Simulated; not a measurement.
The coordinates of a crystal:

```yaml
crystal:
  lattice:
    - [4.21590, 0.00000, 0.00000]
    - [-2.10795, 3.65108, 0.00000]
    - [0.00000, 0.00000, 7.00130]
  atoms:
    - { symbol: Bi, position: [0.00000, 0.00000, 0.00606] }
    - { symbol: Te, position: [0.33333, 0.66667, 0.26259] }
    - { symbol: Br, position: [0.66667, 0.33333, 0.73136] }
```

Question: Interpret the file: composition, symmetry and coordination.

Answer: The material is BiTeBr. Space group: P3m1 (No. 156). Lattice: primitive hexagonal. With Z = 1, the cell contains 1 Bi, 1 Te, 1 Br. Each Bi has three Te and three Br in an octahedral arrangement (3.02 Å to Te, 3.10 Å to Br). Around each Te lie three Bi in a trigonal pyramidal arrangement at 3.02 Å. Around each Br lie three Bi in a trigonal pyramidal arrangement at 3.10 Å. The contacts within bonding distance build BiTeBr layers parallel to (001).

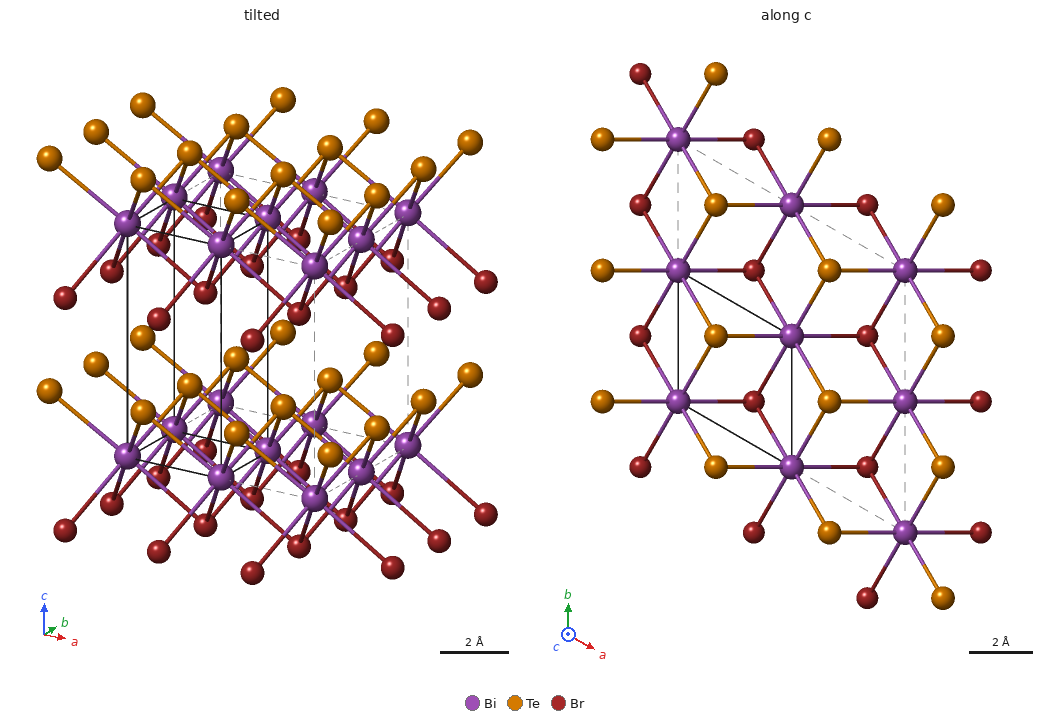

The figure gives a ball-and-stick picture of the atoms, viewed slightly off an axis and along the c axis. The structure is repeated 2×2×1 times; solid lines mark one conventional unit cell. Some atoms of the next cells are drawn as well.

The starting point was a structure listed in the Materials Project. Later steps of the study changed the cell or its atoms. A calculation with the program used it as input.

Time and hardware: the run behind this (3 atoms in its input, 3 SCF iterations) needed 41 s (wall time) on one thread (processor not recorded). The program was a development build.
